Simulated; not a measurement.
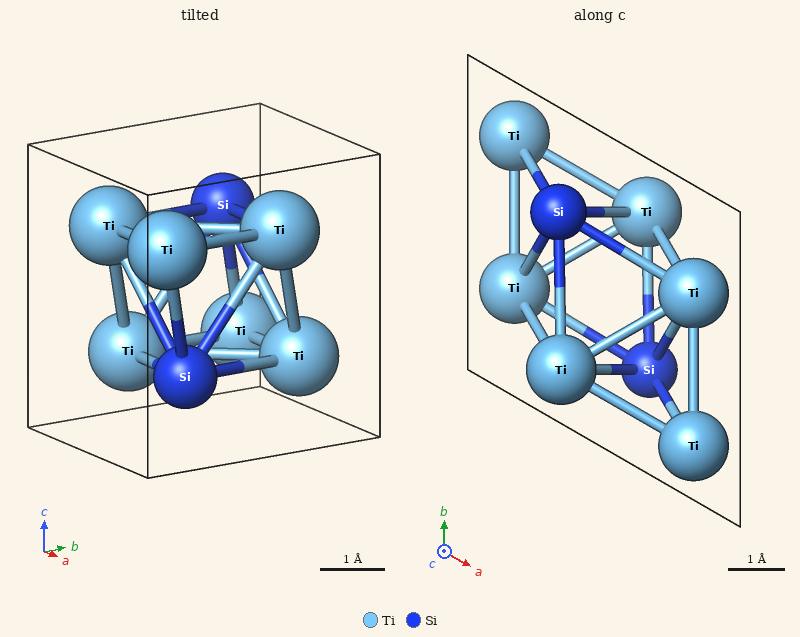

This ball-and-stick model is shown slightly off an axis and along the c axis. The conventional unit cell is outlined; an atom on or near a face, edge or corner is repeated at each equivalent position. Cell: a = 5.65 Å, b = 5.65 Å, c = 4.52 Å, α = 90.00°, β = 90.00°, γ = 120.00°.

Its origin is a structure listed in the Materials Project. Earlier steps of the study may have refined or changed the cell and positions. The program was used for an electronic-structure calculation on it.

> Describe the crystal.

This is Ti₃Si. The symmetry is that of P6_3/mmc (No. 194), on a primitive hexagonal lattice. Cell content 6 Ti, 2 Si; Z = 2. Taking every contact within bonding distance, one finds Ti 12 and Si 12.

The calculation: DFT r2SCAN, scalar-relativistic, plane waves, PAW, with a kinetic-energy cutoff of 500 eV, 12×12×8 k-points, Gaussian smearing of 0.1 eV, no spin polarisation.

> Classify it as metallic or gapped, with the value.

No gap: in this calculation bands cross the Fermi level.

> What does a Bader analysis give?

Ti +0.68 e; Si -2.04 e.

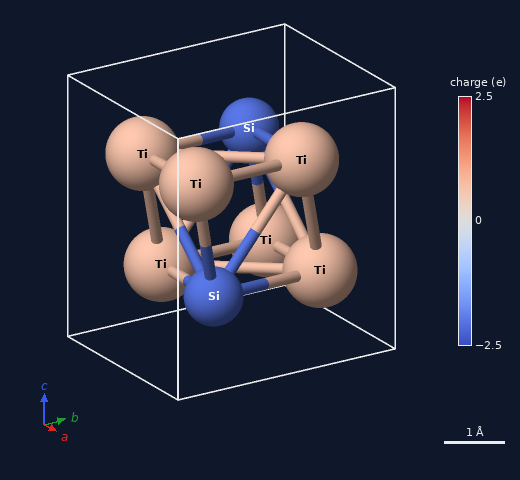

The atoms coloured by those charges. The run's cell of 8 atoms is drawn.

> Are forces and stress small enough to call this relaxed?

No. The largest force is 0.04 eV/Å, on Ti. The pressure is -1.5 GPa, so the cell would contract.

Cost: the r2SCAN single point behind this (8 atoms in its input) needed 4.7 min (wall time) on one thread of Intel Xeon at 2.7 GHz, with a peak memory of 1.4 GiB. The command was `dft run input.yaml --threads 1 --pin off --max-ram 2560MiB --backend cpu --events-out ev --progress --plain --runs-dir out`. The host was shared, so the time is rough. The program was a development build.
